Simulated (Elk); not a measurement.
# A series of single points on BiTe

System: BiTe (Fm-3m, 2 atoms in the cell).
Method: Kohn-Sham DFT of a periodic cell, PBE, APW+lo with extra local orbitals, no spin polarisation (Elk 11.2.3 (patched build)).

The 6 runs differ only in the geometry, by an even scaling of the cell at fixed fractional positions. The structure derives from an entry of the Crystallography Open Database.

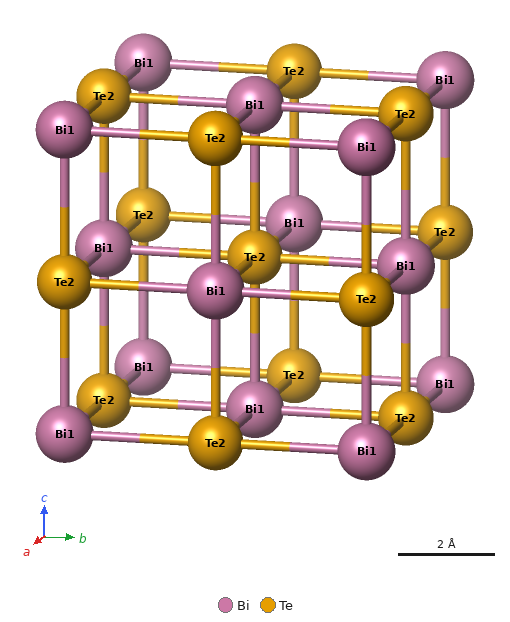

Figure 1. The structure of run 4 (ball-and-stick view of the cell 4 times as large as that of the calculation, set on its symmetry axes, seen slightly off an axis; atoms are numbered from 1 in the order of the input).

## Input of run 4
```
tasks
  0

xctype
  20

rgkmax
  8.0

gmaxvr
  16.0

lmaxapw
  10

lmaxo
  8

nrmtscf
  1.5

nxlo
  2

lorbcnd
  .true.

nempty
  8

epspot
  1e-06

epsengy
  1e-05

maxscl
  120

stype
  3

swidth
  0.001837466

tforce
  .true.

sppath
  './'

avec
  0.00000000000 6.15375038514 6.15375038514
  6.15375038514 0.00000000000 6.15375038514
  6.15375038514 6.15375038514 0.00000000000

atoms
  2
  'Bi.in'
  1
  0.0000000000 0.0000000000 0.0000000000   0.000 0.000 0.000
  'Te.in'
  1
  0.5000000000 0.5000000000 0.5000000000   0.000 0.000 0.000

ngridk
  7 7 7
```

Command:
```bash
OMP_NUM_THREADS=4 elk
```

Lattice vectors (Å) and fractional positions of run 4:
```
   0.000000    3.256424    3.256424
   3.256424    0.000000    3.256424
   3.256424    3.256424    0.000000
Bi  0.000000  0.000000  0.000000
Te  0.500000  0.500000  0.500000
```

Run 2 differs from it as follows:
```diff
-  0.00000000000 6.15375038514 6.15375038514
-  6.15375038514 0.00000000000 6.15375038514
-  6.15375038514 6.15375038514 0.00000000000
+  0.00000000000 6.03064220917 6.03064220917
+  6.03064220917 0.00000000000 6.03064220917
+  6.03064220917 6.03064220917 0.00000000000
```

## Results, with one run withheld

```tsv
run	volume per atom (Å³)	free energy per atom, from the lowest run given (meV)
1	31.824	33.39
2	32.501	?
3	33.178	7.38
4	34.532	0.00
5	35.209	1.81
6	35.886	7.15
```

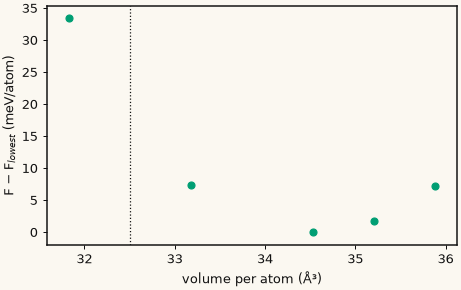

Figure 2. Free energy per atom of the runs given; the dotted line marks run 2.

Estimate the energy of run 2 from the others.

A cubic polynomial in V^(−2/3) (the Birch–Murnaghan form), fitted to the 5 runs given, misses them by at most 0.08 meV per atom. With x = V^(−2/3) − 0.09515 Å⁻², it reads F = 0.6489 + 1884 x + 1.219e+06 x² + 5.6875e+06 x³ (meV per atom). At run 2 it gives 17.80 meV per atom, and the run itself gives 17.68. The fit has its minimum at 34.493 Å³ per atom, where V d²F/dV² gives 44.3 GPa: the bulk modulus at this level, since symmetry fixes the shape and the positions.

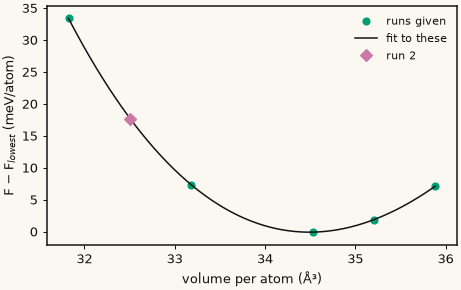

Figure 3. The fit and the withheld run.

## End of the output (run 2)
```
[...]
 interstitial                :    3.963394973
 muffin-tins (core leakage)
  species : 1 (Bi)
   atom 1                    :    81.12452758     (  0.6699373426E-03)
  species : 2 (Te)
   atom 1                    :    49.91207744     (  0.3971128927E-03)
 total in muffin-tins        :    131.0366050
 total calculated charge     :    134.9988624
 total charge                :    135.0000000
 error                       :   0.1137645513E-02

┌──────────────────────────────┐
│ Self-consistent loop stopped │
└──────────────────────────────┘

Warning : core states of species 1 leak from the muffin-tin :   0.6699373426E-03

Warning : core states of species 2 leak from the muffin-tin :   0.3971128927E-03

Wrote STATE.OUT

Warning : forces can be off the total's slope at a low rgkmax or by a GGA

Forces :
 species :    1 (Bi)
  atom :    1
   Hellmann-Feynman          :    -0.00000000   -0.00000000    0.00000000
   IBS                       :     0.00000000    0.00000000    0.00000000
   total force               :    -0.00000000   -0.00000000    0.00000000
   total magnitude           :     0.00000000
 species :    2 (Te)
  atom :    1
   Hellmann-Feynman          :     0.00000000    0.00000000    0.00000000
   IBS                       :    -0.00000000   -0.00000000   -0.00000000
   total force               :     0.00000000    0.00000000   -0.00000000
   total magnitude           :     0.00000000
```

The program warns: core states of species 1 leak from the muffin-tin; core states of species 2 leak from the muffin-tin; forces can be off the total's slope: 2 to 8 per cent in diamond at rgkmax 7 and under, 4e-4 Ha/bohr in iron by PBE: check them with a larger rgkmax. Spin–orbit coupling is left out, which matters for Bi.

Cost: 6 timed runs behind this (PBE equation of state; inputs of 2 atoms) needed 9.6 to 10 s of wall time each (median 10 s), on 4 threads of AMD EPYC 9R45 (Zen 5). The hosts were shared with other jobs.
